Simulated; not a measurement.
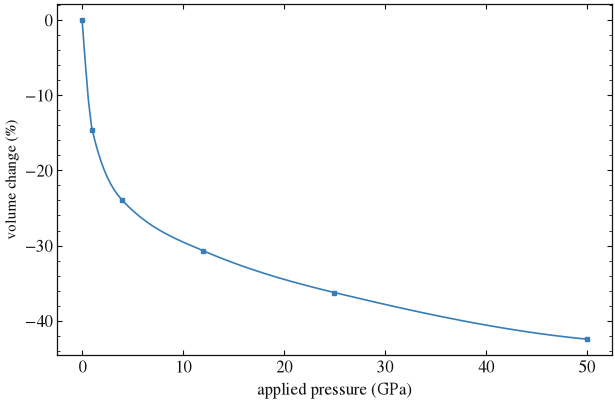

Plotted: volume change against applied pressure.

Method: volume, enthalpy and cell of a crystal along a series of hydrostatic pressures at zero temperature, keeping its symmetry; changes are against the given cell; the k mesh follows the cell and the gap; plane waves with PAW datasets, Γ-centred k mesh. Level: PBE, no spin polarisation.

**For which of these solids was it computed?**
A. RbAu, Pm-3m (No. 221), 36.9 Å³/atom
B. PtSeS, P3m1 (No. 156), 24.4 Å³/atom
C. Rb, Cmcm (No. 63), 90.8 Å³/atom

B, PtSeS: volume change from −42.45 % to 0.00 %. The others give: RbAu, volume change from −57.37 % to 11.17 %; Rb, volume change from −83.29 % to 0.00 %.

For PtSeS, limits of the calculation: a crossing between the sampled k points may be missed; coarse k mesh; narrow smearing for a metal; odd k mesh can miss points on the zone edge; weakly bound, no dispersion correction.

For Rb, limits of the calculation: far from the equilibrium volume; structure snapped to symmetry.

For RbAu, limits of the calculation: a crossing between the sampled k points may be missed; far from the equilibrium volume; narrow smearing for a metal.

Time and hardware: 21 timed runs behind this (inputs of 2 to 3 atoms) took 6.2 s to 1.9 min of wall time each (median 38 s), on 1 to 4 threads of Arm Neoverse V1 (where recorded). Launch command of the longest: `dft run input.yaml --threads 1 --pin off --max-ram 1331MiB --backend cpu --events-out ev --progress --plain --runs-dir out`. Some hosts were shared, and the program was a development build.
